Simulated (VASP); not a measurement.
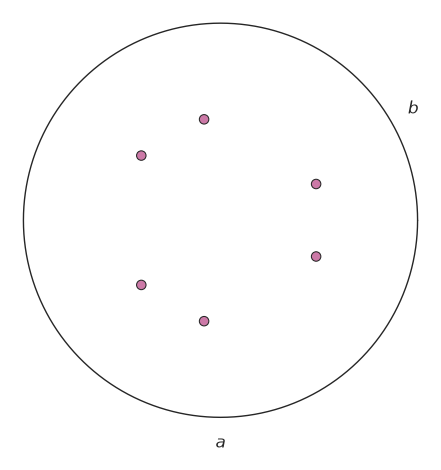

Stereographic projection: filled dots lie in the upper hemisphere, open rings in the lower. The c axis points at the viewer. The poles are all faces of one general form. Computed from the symmetry operations of a computed or model structure of composition GeSbTe3.

Name the crystal class.

Answer. 3m (C3v), order 6, trigonal system: one threefold axis, three mirror planes.

Can such a crystal be piezoelectric, pyroelectric or chiral?

Answer. It is not centrosymmetric; polar, so pyroelectricity and piezoelectricity are allowed; it is not chiral.

Run time: the PBE single point behind this (5 atoms in its input) took 16 min on one MPI rank of Intel Xeon Platinum 8375C (Ice Lake). Launch command: `mpirun -np 1 vasp_std > vasp.out`. The host was shared, so the time is rough.
